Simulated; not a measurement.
System: Ni, space group Im-3m (No. 229).

The given structure:
```cif
data_structure
_symmetry_space_group_name_H-M 'P 1'
_symmetry_Int_Tables_number 1
_cell_length_a 2.3967
_cell_length_b 2.3967
_cell_length_c 2.3967
_cell_angle_alpha 109.471
_cell_angle_beta 109.471
_cell_angle_gamma 109.471
_cell_volume 10.60
loop_
_atom_site_label
_atom_site_type_symbol
_atom_site_fract_x
_atom_site_fract_y
_atom_site_fract_z
_atom_site_occupancy
Ni1 Ni 0.00000 0.00000 0.00000 1
```

Computed with an electronic-structure code: all-electron LAPW DFT, collinear spins; energies at scaled volumes of the given cell, shape and fractions fixed, counted from the fit's minimum, third-order Birch-Murnaghan fit. Level: PBEsol, collinear spin.

k mesh 13×13×13; occupations Fermi–Dirac; smearing width 0.05 eV; potentials all electron LAPW, scalar relativistic; program settings basis error eV/atom 0.001.

What does the calculation give for the energy, pressure and cell moment against volume? The volume takes the values 9.96, 10.17, 10.39, 10.60, 10.81, 11.02, 11.23 Å³/atom.

A third-order Birch–Murnaghan fit gives V0 = 10.48 Å³/atom, B0 = 220 GPa and B′ = 4.6. The energy is 19.20 meV/atom at volume 9.96 Å³/atom and 32.86 meV/atom at 11.23 Å³/atom; the lowest computed point is at volume 10.39 Å³/atom (0.56 meV/atom). The pressure falls from 12.44 GPa at volume 9.96 Å³/atom to −13.03 GPa at 11.23 Å³/atom, and changes sign near 10.48 Å³/atom. The cell moment rises from 0.52 μB at volume 9.96 Å³/atom to 0.62 μB at 11.23 Å³/atom.

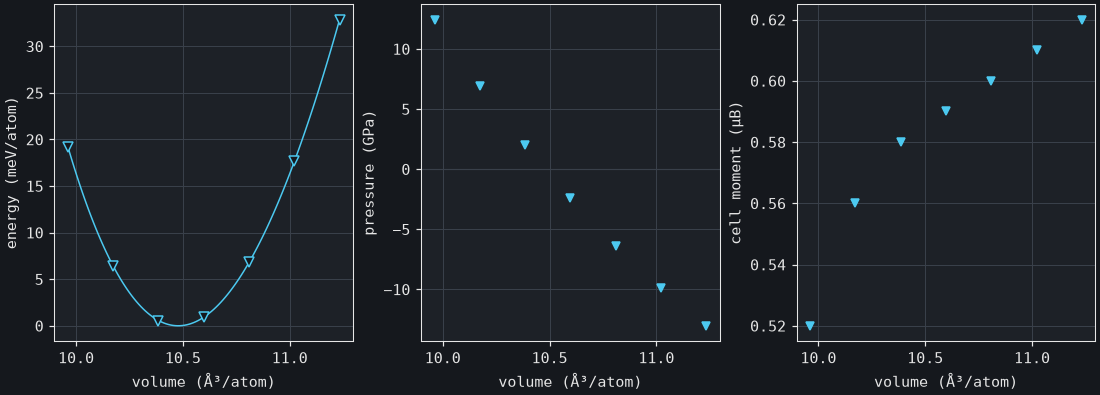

Time and hardware: the PBEsol equation of state behind this took 64 s (wall time) on 2 threads of Arm Neoverse V1. The host was shared, so the time is rough. The program was a development build.
